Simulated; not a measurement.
# A series of single points on C

System: C (Cmcm, 4 atoms in the cell).
Method: DFT LDA, scalar-relativistic, plane waves, PAW, no spin polarisation.

The 7 runs differ only in the geometry, by a shift of atoms along one path in a fixed cell. The shift s is measured from run 4: C1 moves along the Cartesian direction (0.00, 1.00, 0.00), and C2, C3 and C4 with it in fixed proportion. The structure derives from an entry of the Crystallography Open Database.

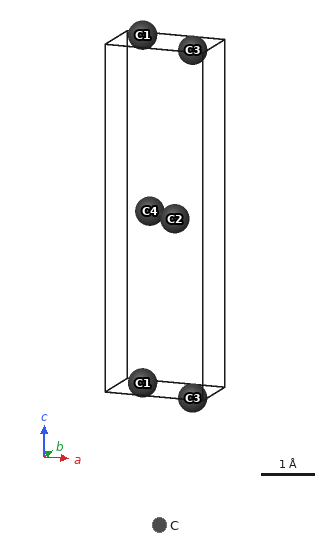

Figure 1. The structure of run 4 (ball-and-stick view of the cell of the calculation, seen slightly off an axis; atoms are numbered from 1 in the order of the input). An atom can appear more than once, as a periodic image.

## Input of run 4
```yaml
crystal:
  lattice:
    - [1.2227846672, 2.1166507485, 0.0]
    - [1.2227846672, -2.1166507485, 0.0]
    - [0.0, 0.0, -6.7194983675]
  atoms:
    - { symbol: C, position: [0.2021399029, 0.7978600971, 0.0] }
    - { symbol: C, position: [0.6312732283, 0.3687267717, 0.5] }
    - { symbol: C, position: [0.8687267717, 0.1312732283, 1.0] }
    - { symbol: C, position: [0.2978600971, 0.7021399029, 0.5] }
basis:
  ecutwfc: 420
kpoints:
  mp_grid: { grid: [16, 16, 6] }
hamiltonian:
  xc: lda
scf:
  occupations: { method: gaussian, width: 0.03 }
output:
  forces: true
  stress: true
  eigenvalues: true
```

Command:
```bash
dft run input.yaml --threads 2 --pin off --max-ram 5120MiB --backend cpu --events-out ev --progress --plain --runs-dir out
```

Run 2 differs from it as follows:
```diff
-    - { symbol: C, position: [0.2021399029, 0.7978600971, 0.0] }
-    - { symbol: C, position: [0.6312732283, 0.3687267717, 0.5] }
-    - { symbol: C, position: [0.8687267717, 0.1312732283, 1.0] }
-    - { symbol: C, position: [0.2978600971, 0.7021399029, 0.5] }
+    - { symbol: C, position: [0.1194621158, 0.8805378842, 0.0] }
+    - { symbol: C, position: [0.7139510154, 0.2860489846, 0.5] }
+    - { symbol: C, position: [0.7860489846, 0.2139510154, 1.0] }
+    - { symbol: C, position: [0.3805378842, 0.6194621158, 0.5] }
```

## Results, with one run withheld

```tsv
run	shift s of C1 (Å)	free energy per atom, from the lowest run given (meV)	pressure (GPa)	gap on the mesh (eV)	force along the path (eV/Å)
1	−0.5500	0.09	−0.05	0.52	0.016
2	−0.3500	?	?	?	?
3	−0.0500	1.31	0.01	0.24	0.022
4	0.0000	1.00	0.00	0.28	0.027
5	0.1000	0.33	−0.04	0.40	0.023
6	0.1500	0.09	−0.05	0.48	0.014
7	0.2000	0.00	−0.05	0.56	0.001
```

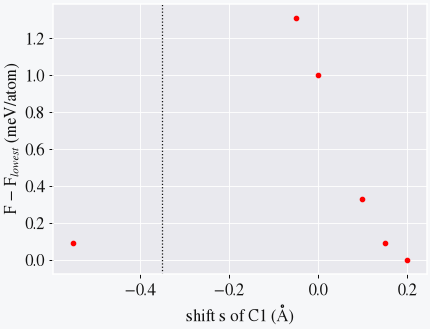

Figure 2. Free energy per atom of the runs given; the dotted line marks run 2.

What should run 2 give?

A cubic polynomial in the coordinate, fitted to the 6 runs given, misses them by at most 0.03 meV per atom. With x = s + 0.0250, it reads F = 1.1489 − 7.2348 x + 1.1682 x² + 35.793 x³ (meV per atom). At run 2 it gives 2.39 meV per atom, and the run itself gives 0.65. The slope of the fit gives a force −dF/ds of −0.013 eV/Å along the path (summed over the atoms that move), and the printed forces give −0.028 eV/Å. The fit has no minimum inside this range. The gap on the mesh lies between 0.24 eV (run 3) and 0.56 eV (run 7); run 2 has 0.34 eV. These are gaps of this functional on this mesh, which can miss the band edges; they aren't the measured gap.

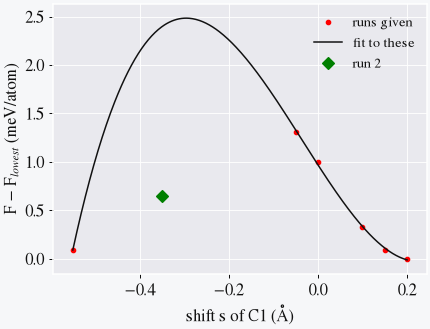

Figure 3. The fit and the withheld run.

## Output, shortened to warnings, some set-up lines, iterations and results (run 2)
```
Basis set: ecut = 420 eV, 653 PW (Γ)
Symmetry: 8 space group operations
k-points: 292 of 1536
Initial density: superposition of atomic densities (neutral atoms: chi_scale 0, normalization atom), corrected by the library's trained network
[...]
SCF iter   1: F=—  HF=-971.932171 eV  |F-HF|=—  |Δ(HF+E_count)|=         —  Δρ=5.92e-3  dr2=4.09e-3  ethr=1.77e-3  ⟨swp⟩=5.8  Hψ=19605  notcnv=0
SCF iter   2: F=—  HF=-971.931725 eV  |F-HF|=—  |Δ(HF+E_count)|=   4.46e-4  Δρ=2.82e-3  dr2=9.51e-4  ethr=2.56e-5  ⟨swp⟩=1.4  Hψ=6168  notcnv=0
SCF iter   3: F=—  HF=-971.931648 eV  |F-HF|=—  |Δ(HF+E_count)|=   7.71e-5  Δρ=1.12e-3  dr2=3.72e-4  ethr=5.94e-6  ⟨swp⟩=2.6  Hψ=6087  notcnv=0
SCF iter   4: F=—  HF=-971.931548 eV  |F-HF|=—  |Δ(HF+E_count)|=   9.99e-5  Δρ=5.91e-5  dr2=7.35e-7  ethr=2.32e-6  ⟨swp⟩=2.5  Hψ=5850  notcnv=0
SCF iter   5: F=—  HF=-971.931549 eV  |F-HF|=—  |Δ(HF+E_count)|=   1.13e-6  Δρ=2.13e-5  dr2=1.01e-7  ethr=4.60e-9  ⟨swp⟩=2.0  Hψ=5855  notcnv=0
SCF iter   6: F=-971.931549 eV  HF=-971.931549 eV  |F-HF|=9.89e-10  |Δ(HF+E_count)|=   1.20e-8  Δρ=4.36e-6  dr2=3.37e-9  ethr=6.25e-10  ⟨swp⟩=4.8  Hψ=14391  notcnv=0
SCF 1 converged in 6 iterations: F = -971.931549 eV  dr2 = 3.37e-9
SCF converged after 6 iterations
Free energy (F): -971.931549 eV
Harris-Foulkes:  -971.931549 eV  (|F-HF|=9.89e-10)
Internal energy: -971.931549 eV  (E = F + TS)
E sigma→0 (E₀):  -971.931549 eV
Fermi energy:    6.812272 eV
--- Per-component energies (eV) ---
  E_band       = -36.308231
  E_kinetic    = 366.135998
  E_local      = -622.647865  (includes V_loc(G=0)·N_el)
  E_nonlocal   = 114.296494
  E_hartree    = 187.014820
  E_xc         = -190.695500
  E_vxc        = -237.113436  (∫ρ·V_xc dr)
  E_paw        = -367.852886  (= ΣΔE_a)
  E_vpaw       = -31.009375  (= ΣTr[D̂ρ^β])
  E_aug_tail   = 0.000037  (compensation charges beyond the density's cutoff)
  E_ewald      = -458.433976
  E_core_change = 0.251330  (= ΣΔE_core)
  E_smearing   = -0.000000  (= −TS)
  E_closure    = 0.000000  (closes the sum)
  Σ components = -971.931549   (vs F -971.931549, Δ=0.00e0)
--- Forces (eV/Å), atoms counted from 1 ---
  atom   1  C      0.00000000    -0.02913405     0.00000000
  atom   2  C      0.00000000    -0.01528427     0.00000000
  atom   3  C      0.00000000     0.01528427     0.00000000
  atom   4  C      0.00000000     0.02913405     0.00000000
  max |Σ_I F_I| component: 3.47e-18 eV/Å
--- Stress (GPa, compression-positive) ---
        0.017458       0.000000       0.000000
        0.000000      -0.000396       0.000000
        0.000000       0.000000      -0.078149
  P = ⅓ Tr σ = -0.0204 GPa (-0.204 kbar)
```

Timing: 7 timed runs behind this (LDA single point; inputs of 4 atoms) took 3 to 4.5 s of wall time each (median 3.9 s), on 2 threads of Intel Xeon at 2.7 GHz. The hosts were shared with other jobs. The program was a development build.
